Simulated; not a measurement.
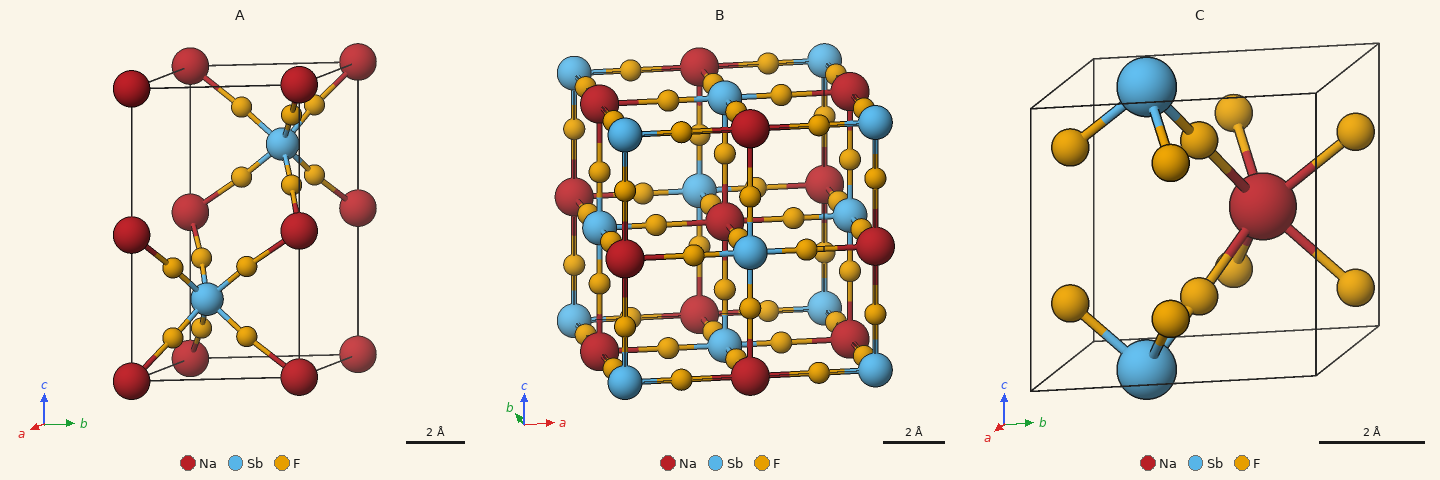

Three structures of NaSbF6, each relaxed to rest (conventional cells in solid outline, small ones repeated, each panel with its own scale). Method: DFT PBE, scalar-relativistic, plane waves, PAW, without spin polarisation.

**Name the structure in each panel.**

A: 16 atoms a cell on a primitive hexagonal lattice, P-62c; B: 32 atoms a cell on a face-centred cubic lattice, Fm-3m; C: 8 atoms a cell on a primitive hexagonal lattice, P-6m2.

**Rank them by energy, lowest first.**

B, then A (+130 meV/atom) and C (+143 meV/atom), energies at zero smearing.

**Collect the results in a table.**

| panel | structure | E − E(lowest) (meV/atom) | volume (Å³/atom) | gap (eV) |
| --- | --- | --- | --- | --- |
| B | Fm-3m | 0 | 19.2 | 4.93 |
| A | P-62c | 130 | 19.4 | 3.90 |
| C | P-6m2 | 143 | 19.5 | 3.76 |

Some of these may be structure types tried for this composition rather than known phases, and the most stable form need not be among them. Gaps are taken on the k-mesh, the band path or extra points of each run.

Cost: 3 timed runs behind this (PBE cell relaxation; inputs of 8 to 16 atoms) needed 7.7 to 96 s of wall time each, on 1 to 4 threads of AMD EPYC 9R45 (Zen 5) or Arm Neoverse N1 (where recorded). Some hosts were shared, so the times are rough. The program was a development build.
